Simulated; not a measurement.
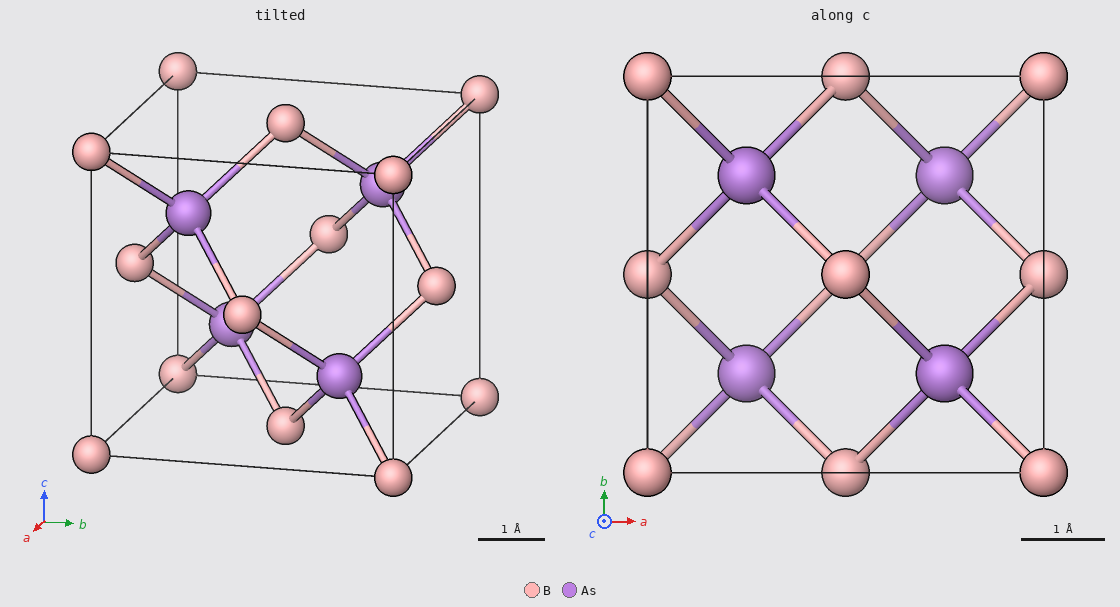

Drawn in the ball-and-stick manner and seen slightly off an axis and along the c axis. The frame is the conventional unit cell; atoms at its boundary are shown with their periodic copies.

- Composition: BAs.
- The atoms follow space group F-43m (No. 216); the Bravais lattice is face-centred cubic.
- In terms of structure types, this is zinc blende (sphalerite type).
- With Z = 4, the cell contains 4 B, 4 As.
- The neighbours of B are four As in a tetrahedral arrangement at about 2.1 Å. Each As atom has four B in a tetrahedral arrangement at about 2.1 Å around it.
- The bonds build a three-dimensional framework.

The cell started as a structure as deposited in the Crystallography Open Database. Earlier steps of the study may have refined or changed the cell and positions. It went into a calculation with the program.

Cost: the run behind this (2 atoms in its input) took 20 s of wall time on one thread of Arm Neoverse V2, with a peak memory of 0.53 GiB. The host was shared, so the time is rough. The program was a development build.
